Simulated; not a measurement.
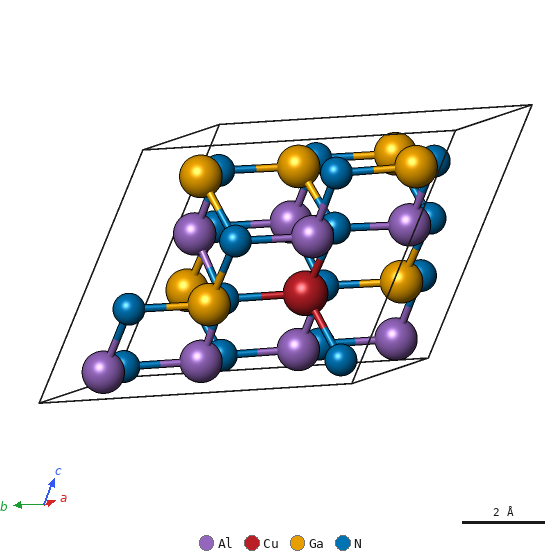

Ball-and-stick drawing of the structure, looking from a general direction. The supercell is outlined; an atom on or near a face, edge or corner is repeated at each equivalent position. The host is AlGaN2, in a cell of 32 sites, and the cell carries a charge of -1.

Question: What imperfection does the supercell contain?

Answer: Copper on a gallium site (a substitutional impurity). It is bonded to four N in a tetrahedral arrangement at about 2.0 Å.

The numbers come from an electronic-structure code, DFT PBE, scalar-relativistic, plane waves, PAW, using cutoff 420 eV, k-point mesh 2×2×2, Gaussian smearing of 0.01 eV, collinear spins.

Question: Is the defect spin-polarised?

Answer: Yes, a net moment of 1.0 μB per cell in this solution.

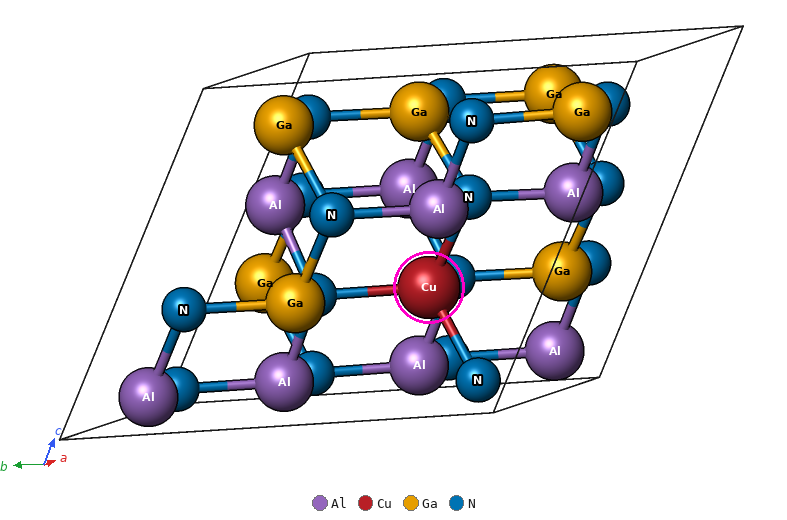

The same cell with a ring at the defect's site.

The atoms were relaxed in the host's cell with DFT PBE, scalar-relativistic, plane waves, PAW.

The PBE relaxation behind this (32 atoms in its input) took 65 s (wall time) on 4 threads of Intel Xeon 6975P-C (Granite Rapids), with a peak memory of 1.5 GiB. The machine was shared, so the time is rough. The program was a development build.
